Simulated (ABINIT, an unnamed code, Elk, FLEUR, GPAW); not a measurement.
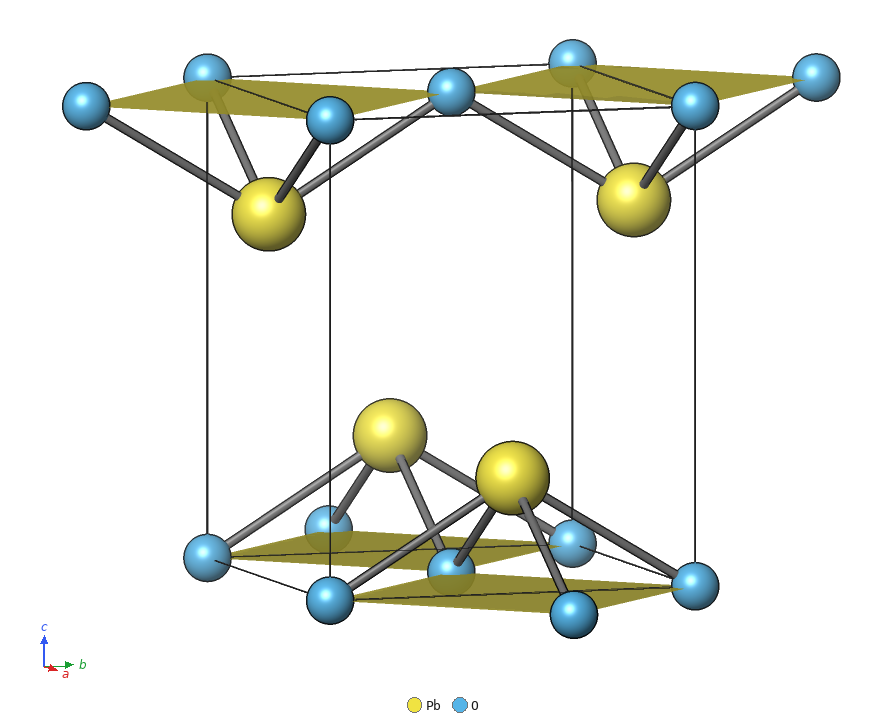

PbO, space group P4/nmm (No. 129), a = 3.990 Å, b = 3.990 Å, c = 5.010 Å, α = 90.00°, β = 90.00°, γ = 90.00° (19.94 Å³/atom). The crystal in a polyhedral representation, seen slightly off an axis. The lines enclose the conventional unit cell; boundary atoms appear with their images. Some neighbours outside the box are added. The cell is a structure as deposited in the Crystallography Open Database.

The cell was scaled uniformly, at fixed shape and fractional positions, in six programs or potential sets. Alike in all runs: functional PBE; k mesh 7 × 7 × 6 on the run's cell of 4 atoms; occupations fermi-dirac, width 0.05 eV; no spin polarisation; no spin-orbit coupling.

Energies from Elk (all-electron):

```tsv
volume (Å³/atom)	E − E(lowest point) (meV/atom)
18.744	50.63
19.142	30.80
19.541	16.36
19.940	6.73
20.339	1.43
20.738	0.00
21.136	2.11
```

What equilibrium volume and bulk modulus do these points give?

V0 = 20.69 Å³/atom, B0 = 73.8 GPa and B0′ = 4.5. V0 lies 3.8 % above the volume of the cell as given.

The same fit in all programs:

| program | V0 (Å³/atom) | B0 (GPa) | B0′ |
| --- | --- | --- | --- |
| Elk (all-electron) | 20.69 | 73.8 | 4.5 |
| ABINIT (JTH PAW PBE v2.0) | 20.71 | 73.9 | 4.6 |
| unnamed code (unnamed-code PAW soft_1) | ? | ? | ? |
| unnamed-code LAPW (all-electron) | 20.70 | 74.1 | 4.5 |
| GPAW (PAW data 1.2.1) | 20.53 | 74.6 | 4.5 |
| FLEUR (all-electron) | 20.70 | 73.5 | 4.7 |

Estimate the row of the unnamed code (unnamed-code PAW soft_1).

V0 = 20.69 Å³/atom, B0 = 74.2 GPa and B0′ = 4.5. The other rows span 20.53 to 20.71 Å³/atom and 73.5 to 74.6 GPa.

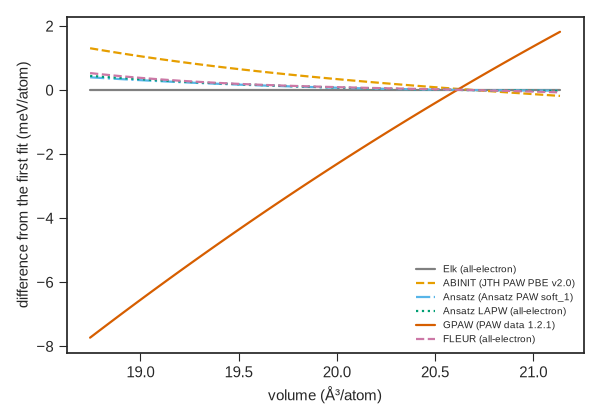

Each fitted curve, counted from its own minimum, less that of Elk (all-electron). With one functional throughout, the spread comes from potentials, basis sets and numerical settings; B0′ is uncertain by a few tenths over so narrow a range.

Caveat: the cell was scaled at fixed shape and fractional positions, which overstates the stiffness of a crystal with free parameters, most of all of layers and chains; spin-orbit coupling is left out, which matters for Pb, in volumes and forces too.

Wall times with 4 atoms in the input: PBE equation of state in the unnamed code (2 runs), 19 s to 3.4 min each on 1 to 2 threads. They ran on various Arm Neoverse and Intel Xeon processors. The hosts were shared with other jobs. The unnamed code was a development build.
